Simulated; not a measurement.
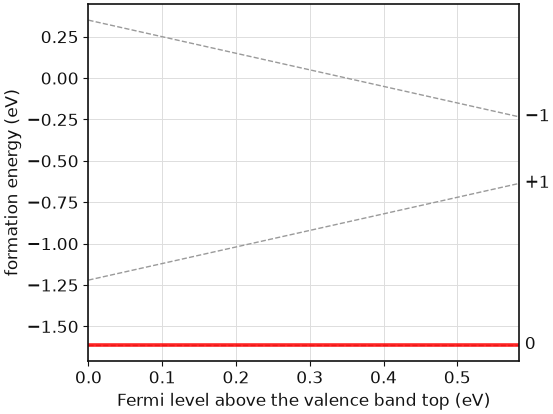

Plotted: formation energy of each charge state against the Fermi level for substitution (removed Cd, added Sr) in CdTe. The thick line follows the lowest charge state; the axis spans the host's computed gap.

Cell as given: a = 4.680 Å, b = 4.680 Å, c = 4.680 Å, α = 60.00°, β = 60.00°, γ = 60.00°; 2 atoms.

Calculation: charge states of a point defect in a periodic supercell, each relaxed, energies over the elements' standard states with the Fermi level at the host's valence band top, point-charge and potential alignment terms added, no band filling term, levels over that top; plane waves with PAW datasets; energies extrapolated to zero smearing. Level: PBE, allowed.

- host atoms in supercell: 32
- wave cutoff: 420 eV
- k mesh: 2×2×2
- occupations: Gaussian
- smearing width: 0.01 eV
- k shift: (0.5, 0.5, 0.5) (mesh steps)
- start displacement: 0 Å
- defect kind: substitution
- removed element: Cd
- added element: Sr
- defect place: (0, 0, 0) (fraction of the host cell vector)
- host gap: 0.584 eV
- static dielectric xx yy zz: (12.6, 12.6, 12.6)

Question: At which Fermi levels does the stable charge change?

Answer: Of the charges run, 0 is the lowest at every Fermi level in the gap, so no transition level between them lies inside it.

Question: Which charge is stable in p-type, intrinsic and n-type conditions?

Answer: Of the charges run, the lowest is 0 at the valence band top, 0 at mid-gap and 0 at the conduction band bottom, 0.58 eV higher.

Question: What is the formation energy at mid-gap?

Answer: With the Fermi level at mid-gap the formation energy is −1.6 eV against the elements' standard states.

Limits of the calculation: charged cell in a neutralising background; coarse k mesh; fractional moment from partly filled bands; narrow smearing for a metal; potential alignment in doubt; small supercell; symmetry that the supercell leaves at the site kept.

Wall time of the runs with 32 atoms in the input: PBE single point, 12 s on 4 threads of Intel Xeon 6975P-C (Granite Rapids); PBE relaxation (3 runs), 4.1 to 7.7 min each on 4 threads of Intel Xeon at 2.5 GHz (Skylake/Cascade Lake). Launch command: `dft run input.yaml --threads 4 --pin off --max-ram 10240MiB --backend cpu --events-out ev --progress --plain --runs-dir out`. The times give a sense of scale, and aren't a controlled comparison. The machines were shared, and the program was a development build.
